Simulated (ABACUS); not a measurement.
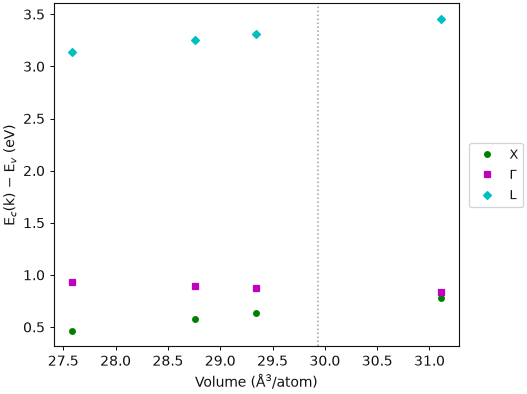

Lowest conduction level at each named k point, counted from the valence-band top at L. One run is left out (dotted line).

System: rocksalt AgI, space group Fm-3m (No. 225), 2 atoms in the primitive cell. The cell is scaled uniformly. ABACUS 3.10.1; PBEsol, SG15 ONCV 1.2 PBE, no spin polarisation, no spin-orbit coupling, 6×6×6 k mesh, 1116 eV cutoff, Fermi-Dirac smearing of 0.05 eV.

| volume | X (eV) | Γ (eV) | L (eV) |
| --- | --- | --- | --- |
| 27.59 Å³/atom | 0.46 | 0.94 | 3.14 |
| 28.76 Å³/atom | 0.58 | 0.89 | 3.25 |
| 29.35 Å³/atom | 0.63 | 0.87 | 3.31 |
| 31.11 Å³/atom | 0.78 | 0.84 | 3.46 |

> Estimate the values at 29.93 Å³/atom.

Fits through the other points against the logarithm of the volume give 0.68 eV at X, 0.86 eV at Γ and 3.36 eV at L (straight lines). The run itself gives 0.69, 0.86 and 3.36 eV, within 0.01 eV of the estimates.

> What are the deformation potentials dE/d ln V?

Straight lines against ln V have slopes of +2.6 eV at X, −0.8 eV at Γ and +2.6 eV at L.

The potentials were made for another functional. Spin-orbit coupling is left out, which matters for I. LDA, GGA and most meta-GGA functionals understate gaps. The usual form of AgI is wurtzite or zincblende.

Wall time of the runs with 2 atoms in the input: PBEsol equation of state (4 runs), 6.5 to 7.8 s each; PBEsol band structure, 8.5 s. They ran on 4 MPI ranks of Intel Xeon Platinum 8488C (Sapphire Rapids). Launch command: `OMP_NUM_THREADS=1 mpirun -np 4 abacus > log`. Each time covers all that its run computed. The hosts were shared with other jobs, which can slow a run.
